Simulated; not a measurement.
**Geometry relaxation, with input and output: Al2Ru**

System: Al2Ru (I4/mmm, 3 atoms in the cell).
Method: DFT r2SCAN, scalar-relativistic, plane waves, PAW, no spin polarisation.

The structure derives from a Materials Project entry. It belongs to a series of runs on one base structure; here: volume × 1.03, shape and atoms relaxed. Figures and captions count atoms from 1; the log counts them from 0 in places.

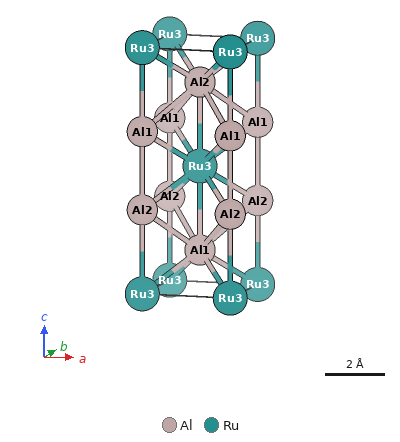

**Figure 1.** The structure as given in the input (ball-and-stick view of the cell 2 times as large as that of the calculation, set on its symmetry axes, seen slightly off an axis; atoms are numbered from 1 in the order of the input).

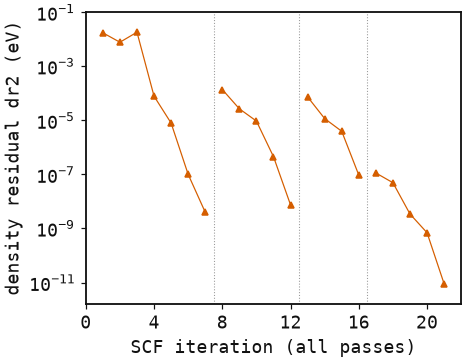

**Figure 2.** Convergence of the self-consistent field: density residual dr2 against the SCF iteration. The dotted lines part the SCF passes of the relaxation: geometry steps, rejected trials and re-solves on a re-selected basis. The passes take 7, 5, 4 and 5 iterations.

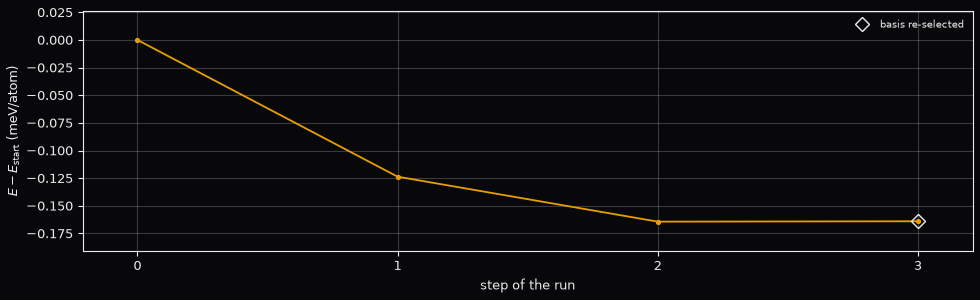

**Figure 3.** Progress of the relaxation, step by step (the first geometry is step 0 here and step 1 in the log). The largest moves relative to the cell, 0.006 Å, are those of Al1 and Al2. Ru stays in place. Distances before and after: Al1–Ru3 2.907 → 2.917 Å, Al1–Al2 2.714 → 2.705 Å. The space group stays I4/mmm (No. 139). After 2 geometry steps the energy has fallen by 0.2 meV per atom. The largest force component goes from 0.094 to 0.00072 eV/Å. The pressure goes from −5.21 to −5.08 GPa. A last SCF at the same geometry on a re-selected plane-wave basis shifts the energy by +0.0 meV per atom. (Atoms are counted from 1 in the order of the input.)

The input and output of the run follow.

## Input
```yaml
crystal:
  lattice:
    - [-1.5763658163, 1.5763658163, 4.2643012784]
    - [1.5763658163, -1.5763658163, 4.2643012784]
    - [1.5763658163, 1.5763658163, -4.2643012784]
  atoms:
    - { symbol: Al, position: [0.6590940354, 0.6590940354, 0.0] }
    - { symbol: Al, position: [0.3409059646, 0.3409059646, 0.0] }
    - { symbol: Ru, position: [0.0, 0.0, 0.0] }
basis:
  ecutwfc: 500
kpoints:
  mp_grid: { grid: [18, 18, 18] }
hamiltonian:
  xc: r2scan
scf:
  occupations: { method: gaussian, width: 0.1 }
output:
  forces: true
  stress: true
  eigenvalues: true
relax:
  adjacent_minimum: "off"
  f_tol: 0.01
  max_steps: 30
  cell: { stress_tol: 0.1, fix: [volume] }
```

Launch command:
```bash
dft run input.yaml --threads 1 --pin off --max-ram 2560MiB --backend cpu --events-out ev --progress --plain --runs-dir out
```

## The program's output
```
basis.fft_grid_basis auto: the FFT boxes are laid along the combinations [[1, 0, 1], [0, 1, 1], [0, 0, 1]] of the cell's own vectors, 3.153, 3.153 and 4.812 Å long. The dense box has 24×24×36 points. Along the cell's own vectors, as sized, it would have 36×36×36, 2.25 times as many. Of the 16 symmetry operations that the crystal satisfies within crystal.symmetry.tolerance (time reversal apart; of a slab, those that keep its plane) the dense box along the cell's own vectors carries 16, and the one as laid loses 12 of those. basis.fft_grid_basis: typed keeps the cell's own vectors: state it where this run's energies or levels are differenced outside the engine with another run's, or held beside a run that keeps those vectors.
Engine: dft, x86_64-unknown-linux-gnu
Pseudopotentials: kind: paw
Pseudopotential: Al, paw, valence charge 3, recommended cutoff 500 eV (meta_gga), Al.paw
Pseudopotential: Ru, paw, valence charge 16, recommended cutoff 500 eV (meta_gga), Ru.paw
Functional definition: r2SCAN
  parameter k0 = 0.174
  parameter k1 = 0.065
  parameter a1 = 4.9479
  exchange = r2scan_x(k0 = k0, k1 = k1, a1 = a1)
  correlation = r2scan_c
Crystal: 3 atoms, lattice volume = 42.386 Å³
Basis set: ecut = 500 eV, 1071 PW (Γ), FFT grids on a1+a3, a2+a3, a3, exchange–correlation on 96×96×144 points (64 copies of the dense FFT grid, shifted against one another)
Bands: 15, of which v1, the nominal top of the filled ones, is band 11 counted from 1 (10 counted from 0)
Symmetry: 16 space group operations
Space group: I4/mmm (ITA 139), of the structure as read, at distance tolerance 3.5e-5 Å
k-points: 480 of 5832
Non-local potential: Al, projectors of the file, l = 0: 2, l = 1: 2, l = 2: 1
Non-local potential: Ru, projectors of the file, l = 0: 3, l = 1: 2, l = 2: 2, l = 3: 1
PAW form: soft (Blöchl's): semilocal exchange-correlation on the pseudo side does not see the compensation charge
PAW frozen core: Al, regenerated for the run's functional (the file was generated under x = pbe(κ = 0.804, μ = 0.2195149727645171), c = pbe(β = 0.06672455060314922))
PAW frozen core: Ru, regenerated for the run's functional (the file was generated under x = pbe(κ = 0.804, μ = 0.2195149727645171), c = pbe(β = 0.06672455060314922))
PAW one-centre angular grid: Al, 302 points (default); XC on 160 Gauss nodes
PAW one-centre angular grid: Ru, 590 points (default); XC on 160 Gauss nodes
Initial density: superposition of atomic densities (neutral atoms: chi_scale 0, normalization atom), corrected by the library's trained network
Initial wavefunctions: pseudopotential atomic-orbital guess
Functional: x = r2scan, c = r2scan; τ floored in thin density (d = 2e-4 eV/Å³)
SCF iter   1: F=—  HF=-6973.732051 eV  |F-HF|=—  |Δ(HF+E_count)|=         —  Δρ=8.49e-3  dr2=1.73e-2  dr2_τ=3.41e-2  ethr=1.77e-3  ⟨swp⟩=5.2  Hψ=39288  notcnv=0
preconditioner: auto → none  [insulator: Δε(μ)=0.114 eV  Ē_g=7.591 eV  σ=0.100 eV  W_gap=0.58  n_scr=10 (ndim 8)  ℏωp=21.3 eV  f_vac=0.000  D(μ)=0.08/eV (n_scr^D=0)  ε∞_Penn≈8.9]
SCF iter   2: F=—  HF=-6973.754497 eV  |F-HF|=—  |Δ(HF+E_count)|=   2.24e-2  Δρ=4.19e-3  dr2=7.75e-3  dr2_τ=5.15e-4  ethr=7.87e-5  ⟨swp⟩=2.0  Hψ=16844  notcnv=0
SCF iter   3: F=—  HF=-6973.756177 eV  |F-HF|=—  |Δ(HF+E_count)|=   1.68e-3  Δρ=5.34e-3  dr2=1.82e-2  dr2_τ=1.29e-3  ethr=3.52e-5  ⟨swp⟩=2.0  Hψ=10615  notcnv=0
SCF iter   4: F=—  HF=-6973.753278 eV  |F-HF|=—  |Δ(HF+E_count)|=   2.90e-3  Δρ=7.04e-4  dr2=7.82e-5  dr2_τ=9.24e-6  ethr=3.52e-5  ⟨swp⟩=2.5  Hψ=11225  notcnv=0
SCF iter   5: F=—  HF=-6973.753276 eV  |F-HF|=—  |Δ(HF+E_count)|=   1.80e-6  Δρ=2.39e-4  dr2=7.92e-6  dr2_τ=7.45e-7  ethr=3.56e-7  ⟨swp⟩=2.5  Hψ=12361  notcnv=0
SCF iter   6: F=—  HF=-6973.753280 eV  |F-HF|=—  |Δ(HF+E_count)|=   3.75e-6  Δρ=2.48e-5  dr2=1.00e-7  dr2_τ=1.35e-8  ethr=3.60e-8  ⟨swp⟩=2.4  Hψ=12217  notcnv=0
SCF iter   7: F=-6973.753280 eV  HF=-6973.753280 eV  |F-HF|=2.32e-10  |Δ(HF+E_count)|=   7.30e-8  Δρ=3.65e-6  dr2=3.98e-9  dr2_τ=8.26e-10  ethr=4.55e-10  ⟨swp⟩=4.6  Hψ=29585  notcnv=0
SCF 1 converged in 7 iterations: F = -6973.753280 eV  dr2 = 3.98e-9
  greatest PAW one-centre occupation: 0.997 electrons in one spin orbital (limit 2), on the Ru atom at site 2 (counted from 0), in its partial waves of l = 1
relax step   1: F+E_penalty+E_count = -6973.75327974 eV  Δ(F+E_penalty+E_count) = +0.000e0 eV  max|allowed force component| = 9.378e-2 eV/Å  Δτ_max = 0.0000 Å  P = -5.209 GPa  Ω = 42.386 Å³  fix = [volume]  reactions: volume -5.209 GPa  (7 SCF iters, dr2 threshold 1.00e-7 eV, accepted)
Initial density: handed on by an earlier stage of this run
Initial wavefunctions: those handed on with the density
iter 1 solved again at ethr=6.28e-7 eV; its pass at ethr=3.10e-3 eV (dr2=1.38e-4 eV) is discarded
SCF iter   1: F=—  HF=-6973.753659 eV  |F-HF|=—  |Δ(HF+E_count)|=         —  Δρ=4.64e-4  dr2=1.38e-4  dr2_τ=2.80e-5  ethr=6.28e-7  ⟨swp⟩=2.5  Hψ=40978  notcnv=0
preconditioner: auto → Kerker (q_TF=auto, 2.446 Å⁻¹)  [metal: Δε(μ)=0.041 eV  Ē_g=7.600 eV  σ=0.100 eV  W_gap=0.23  n_scr=10 (ndim 8)  ℏωp=21.3 eV  f_vac=0.000  D(μ)=0.13/eV (n_scr^D=0)]
SCF iter   2: F=—  HF=-6973.753658 eV  |F-HF|=—  |Δ(HF+E_count)|=   8.13e-7  Δρ=2.25e-4  dr2=2.67e-5  dr2_τ=2.46e-6  ethr=6.28e-7  ⟨swp⟩=1.3  Hψ=8001  notcnv=0
SCF iter   3: F=—  HF=-6973.753654 eV  |F-HF|=—  |Δ(HF+E_count)|=   4.26e-6  Δρ=9.23e-5  dr2=9.40e-6  dr2_τ=4.41e-7  ethr=1.21e-7  ⟨swp⟩=1.7  Hψ=9300  notcnv=0
SCF iter   4: F=—  HF=-6973.753651 eV  |F-HF|=—  |Δ(HF+E_count)|=   2.20e-6  Δρ=2.79e-5  dr2=4.53e-7  dr2_τ=5.68e-9  ethr=4.27e-8  ⟨swp⟩=2.1  Hψ=9987  notcnv=0
SCF iter   5: F=-6973.753651 eV  HF=-6973.753651 eV  |F-HF|=2.27e-9  |Δ(HF+E_count)|=   1.29e-7  Δρ=5.42e-6  dr2=7.44e-9  dr2_τ=8.68e-10  ethr=1.36e-9  ⟨swp⟩=4.7  Hψ=28039  notcnv=0
SCF 2 converged in 5 iterations: F = -6973.753651 eV  dr2 = 7.44e-9
relax step   2: F+E_penalty+E_count = -6973.75365123 eV  Δ(F+E_penalty+E_count) = -3.715e-4 eV  max|allowed force component| = 2.543e-2 eV/Å  Δτ_max = 0.0058 Å  P = -5.065 GPa  Ω = 42.386 Å³  energy of the carried Pulay correction = +1.809e-16 eV  fix = [volume]  reactions: volume -5.065 GPa  (5 SCF iters, dr2 threshold 3.00e-7 eV, accepted)
iter 1 solved again at ethr=2.83e-7 eV; its pass at ethr=3.10e-3 eV (dr2=6.22e-5 eV) is discarded
SCF iter   1: F=—  HF=-6973.753677 eV  |F-HF|=—  |Δ(HF+E_count)|=         —  Δρ=3.49e-4  dr2=7.35e-5  dr2_τ=1.46e-4  ethr=2.83e-7  ⟨swp⟩=2.0  Hψ=41477  notcnv=0
preconditioner: auto → Kerker (q_TF=auto, 2.446 Å⁻¹)  [metal: Δε(μ)=0.045 eV  Ē_g=7.597 eV  σ=0.100 eV  W_gap=0.25  n_scr=10 (ndim 8)  ℏωp=21.3 eV  f_vac=0.000  D(μ)=0.13/eV (n_scr^D=0)]
SCF iter   2: F=—  HF=-6973.753776 eV  |F-HF|=—  |Δ(HF+E_count)|=   9.89e-5  Δρ=1.47e-4  dr2=1.16e-5  dr2_τ=1.28e-6  ethr=2.83e-7  ⟨swp⟩=2.0  Hψ=10975  notcnv=0
SCF iter   3: F=—  HF=-6973.753774 eV  |F-HF|=—  |Δ(HF+E_count)|=   2.11e-6  Δρ=6.70e-5  dr2=3.93e-6  dr2_τ=8.82e-8  ethr=5.28e-8  ⟨swp⟩=1.0  Hψ=7200  notcnv=0
SCF iter   4: F=-6973.753773 eV  HF=-6973.753773 eV  |F-HF|=5.32e-8  |Δ(HF+E_count)|=   1.06e-6  Δρ=1.36e-5  dr2=9.42e-8  dr2_τ=4.05e-9  ethr=1.36e-9  ⟨swp⟩=3.1  Hψ=29377  notcnv=0
SCF 3 converged in 4 iterations: F = -6973.753773 eV  dr2 = 9.42e-8
relax step   3: F+E_penalty+E_count = -6973.75377256 eV  Δ(F+E_penalty+E_count) = -1.213e-4 eV  max|allowed force component| = 5.819e-4 eV/Å  Δτ_max = 0.0000 Å  P = -5.080 GPa  Ω = 42.386 Å³  energy of the carried Pulay correction = -5.900e-18 eV  fix = [volume]  reactions: volume -5.080 GPa  (4 SCF iters, dr2 threshold 3.00e-7 eV, accepted)
Initial wavefunctions: pseudopotential atomic-orbital guess (no wavefunctions were taken with the density)
iter 1 solved again at ethr=6.65e-8 eV; its pass at ethr=3.10e-3 eV (dr2=1.46e-5 eV) is discarded
SCF iter   1: F=—  HF=-6973.753771 eV  |F-HF|=—  |Δ(HF+E_count)|=         —  Δρ=4.86e-5  dr2=1.13e-7  dr2_τ=3.27e-9  ethr=6.65e-8  ⟨swp⟩=3.1  Hψ=58184  notcnv=0
preconditioner: auto → Kerker (q_TF=auto, 2.446 Å⁻¹)  [metal: Δε(μ)=0.052 eV  Ē_g=7.596 eV  σ=0.100 eV  W_gap=0.29  n_scr=10 (ndim 8)  ℏωp=21.3 eV  f_vac=0.000  D(μ)=0.12/eV (n_scr^D=0)]
SCF iter   2: F=—  HF=-6973.753772 eV  |F-HF|=—  |Δ(HF+E_count)|=   1.37e-6  Δρ=2.48e-5  dr2=4.92e-8  dr2_τ=5.81e-8  ethr=5.15e-10  ⟨swp⟩=2.4  Hψ=11361  notcnv=0
SCF iter   3: F=—  HF=-6973.753772 eV  |F-HF|=—  |Δ(HF+E_count)|=   4.91e-7  Δρ=3.34e-6  dr2=3.43e-9  dr2_τ=1.01e-9  ethr=2.24e-10  ⟨swp⟩=2.0  Hψ=10244  notcnv=0
SCF iter   4: F=—  HF=-6973.753772 eV  |F-HF|=—  |Δ(HF+E_count)|=   1.29e-9  Δρ=1.93e-6  dr2=6.95e-10  dr2_τ=3.83e-10  ethr=1.56e-11  ⟨swp⟩=2.3  Hψ=11050  notcnv=0
SCF iter   5: F=-6973.753772 eV  HF=-6973.753772 eV  |F-HF|=1.16e-10  |Δ(HF+E_count)|=   2.53e-9  Δρ=3.75e-7  dr2=9.00e-12  dr2_τ=1.35e-11  ethr=1.00e-12  ⟨swp⟩=2.8  Hψ=27884  notcnv=0
SCF 4 converged in 5 iterations: F = -6973.753772 eV  dr2 = 9.00e-12
relax step   4: F+E_penalty+E_count = -6973.75377249 eV  Δ(F+E_penalty+E_count) = +7.391e-8 eV  max|allowed force component| = 7.151e-4 eV/Å  Δτ_max = 0.0000 Å  P = -5.080 GPa  Ω = 42.386 Å³  fix = [volume]  reactions: volume -5.080 GPa  stress off target by 3.35e-2 GPa on what of the cell is left free  SCF on the basis re-selected at this cell (its energy is not comparable with the rows above)  (5 SCF iters)
basis re-selected at this cell: Δ(F+E_penalty+E_count) = +7.391e-8 eV, ΔP = -0.000 GPa vs the last step (what re-selecting the basis moved, of the pressure what is left beyond the Pulay correction that the steps carried, after the strain that the cell walked since its last selection, with what the two solves' SCF thresholds leave and, on support functions, any second-order correction that the steps lacked; it is no measure of the basis error at this ecutwfc). This SCF's stress stands 3.35e-2 GPa from its target on what of the cell is left free (relax.cell.stress_tol is 1.00e-1 GPa) and its largest allowed force component is 7.15e-4 eV/Å (relax.f_tol is 1.00e-2 eV/Å): within both
SCF converged after 5 iterations
Free energy (F): -6973.753772 eV
Harris-Foulkes:  -6973.753772 eV  (|F-HF|=1.16e-10)
Internal energy: -6973.753172 eV  (E = F + TS)
E sigma→0 (E₀):  -6973.753472 eV
Entropy (-TS):   -0.000600 eV (-0.200 meV/atom)
Fermi energy:    13.615631 eV
--- Per-component energies (eV) ---
  E_band       = -170.853783
  E_kinetic    = 564.680437
  E_local      = -2171.889970  (includes V_loc(G=0)·N_el)
  E_nonlocal   = 362.093059
  E_hartree    = 810.573109
  E_xc         = -259.780638
  E_vxc        = -332.608210  (∫ρ·V_xc dr)
  E_paw        = -4425.780702  (= ΣΔE_a)
  E_vpaw       = -236.004049  (= ΣTr[D̂ρ^β])
  E_aug_tail   = 0.000086  (compensation charges beyond the density's cutoff)
  E_vtau       = 21.728715  (kinetic-family band-sum trace: ∫τ·v_τ [+ j·A + Jᵃ·Aᵃ] dr)
  E_ewald      = -1853.217383
  E_core_change = -0.431172  (= ΣΔE_core)
  E_smearing   = -0.000600  (= −TS)
  E_closure    = -0.000000  (closes the sum)
  Σ components = -6973.753772   (vs F -6973.753772, Δ=0.00e0)
--- Forces (eV/Å), atoms counted from 1 ---
  atom   1  Al     0.00000000     0.00000000     0.00071508
  atom   2  Al     0.00000000     0.00000000    -0.00071508
  atom   3  Ru    -0.00000000     0.00000000     0.00000000
  max |Σ_I F_I| component: 3.47e-17 eV/Å
--- Stress (GPa, compression-positive) ---
       -5.063091       0.000000       0.000000
        0.000000      -5.063091       0.000000
        0.000000       0.000000      -5.113336
  P = ⅓ Tr σ = -5.0798 GPa (-50.798 kbar)
--- Band table (eV; the first three rows and the last of 480) ---
  k-point 0: bands = ["-61.2147", "-30.4519", "-30.4519", "-30.3668", "2.2309", "7.9829", "9.7927", "11.4678", "11.4678", "11.4950", "12.4476", "15.9878", "18.4096", "19.8923", "19.8923"]
  k-point 1: bands = ["-61.2142", "-30.4556", "-30.4554", "-30.3660", "2.3362", "8.0747", "9.8351", "10.9199", "11.3297", "12.1217", "12.3170", "15.9671", "17.9715", "19.3699", "19.7055"]
  k-point 2: bands = ["-61.2127", "-30.4664", "-30.4653", "-30.3637", "2.6485", "8.3376", "9.9637", "10.4625", "10.9556", "11.9440", "12.7916", "15.9240", "17.3503", "18.3776", "19.3341"]
  k-point 479: bands = ["-61.2147", "-30.4520", "-30.4520", "-30.3691", "4.1268", "4.7976", "9.6198", "10.9439", "11.8942", "11.8942", "12.4715", "16.8912", "16.8912", "20.0720", "20.2836"]
--- Relaxed structure (3 steps of the walk, 3 accepted, 1 SCFs on fresh bases) ---
  F+E_penalty+E_count = -6973.75377249 eV   max|allowed force component| = 7.151e-4 eV/Å   (the final SCF, on the basis selected at the relaxed cell)
  cell:  # Å, volume = 42.3859 Å³
    - [-1.5754124530965214, 1.5754124530965214, 4.269463936622332]
    - [1.5754124530965214, -1.5754124530965214, 4.269463936622332]
    - [1.5754124530965214, 1.5754124530965214, -4.269463936622332]
  atoms:
    - { symbol: Al, position: [0.658411745448583, 0.658411745448583, -7.925483946465922e-36] }
    - { symbol: Al, position: [0.3415882545514169, 0.3415882545514169, -4.1344896256154335e-36] }
    - { symbol: Ru, position: [1.6844118001464303e-19, 1.6844118001464303e-19, 4.613390903233848e-36] }
```

## Trajectory as extended XYZ (Å, eV, eV/Å), 4 frames, from step=1 to step=4
```
3
Lattice="-1.5764 1.5764 4.2643 1.5764 -1.5764 4.2643 1.5764 1.5764 -4.2643" Properties=species:S:1:pos:R:3:forces:R:3 step=1 energy=-6973.75328 pressure_GPa=-5.21
Al    0.0000    0.0000    5.6212    0.0000   0.0000  -0.0938
Al    0.0000    0.0000    2.9075    0.0000   0.0000   0.0938
Ru    0.0000    0.0000    0.0000    0.0000   0.0000   0.0000
3
Lattice="-1.5769 1.5769 4.2616 1.5769 -1.5769 4.2616 1.5769 1.5769 -4.2616" Properties=species:S:1:pos:R:3:forces:R:3 step=2 energy=-6973.75365 pressure_GPa=-5.07
Al    0.0000    0.0000    5.6118    0.0000   0.0000   0.0254
Al    0.0000    0.0000    2.9114    0.0000   0.0000  -0.0254
Ru    0.0000    0.0000    0.0000    0.0000   0.0000   0.0000
3
Lattice="-1.5754 1.5754 4.2695 1.5754 -1.5754 4.2695 1.5754 1.5754 -4.2695" Properties=species:S:1:pos:R:3:forces:R:3 step=3 energy=-6973.75377 pressure_GPa=-5.08
Al    0.0000    0.0000    5.6221    0.0000   0.0000   0.0006
Al    0.0000    0.0000    2.9168    0.0000   0.0000  -0.0006
Ru    0.0000    0.0000    0.0000    0.0000   0.0000   0.0000
3
Lattice="-1.5754 1.5754 4.2695 1.5754 -1.5754 4.2695 1.5754 1.5754 -4.2695" Properties=species:S:1:pos:R:3:forces:R:3 step=4 energy=-6973.75377 pressure_GPa=-5.08
Al    0.0000    0.0000    5.6221    0.0000   0.0000   0.0007
Al    0.0000    0.0000    2.9168    0.0000   0.0000  -0.0007
Ru    0.0000    0.0000    0.0000    0.0000   0.0000   0.0000
```

## Results in brief

| quantity | value |
| --- | --- |
| outcome | converged |
| space group (tolerance 0.01 Å) | I4/mmm (139) |
| electrons treated | 22 |
| free energy | −6973.7538 eV |
| Fermi energy | 13.616 eV |
| gap on the k-point mesh | none (metallic) |
| pressure | −5.08 GPa |
| final volume | 42.39 Å³ |
| largest force (length of the vector) at the end | 0.001 eV/Å |
| final cell | a = 4.816 Å, b = 4.816 Å, c = 4.816 Å, α = 141.81°, β = 141.81°, γ = 55.11° |
| hardware | 1 thread of Intel Xeon (Granite Rapids), 192 GiB of memory available, shared host |
| wall time | 66 s |
| peak memory | 0.74 GiB |

The cell is under a tension of 5.1 GPa at this level, so it is not at its volume of zero pressure.
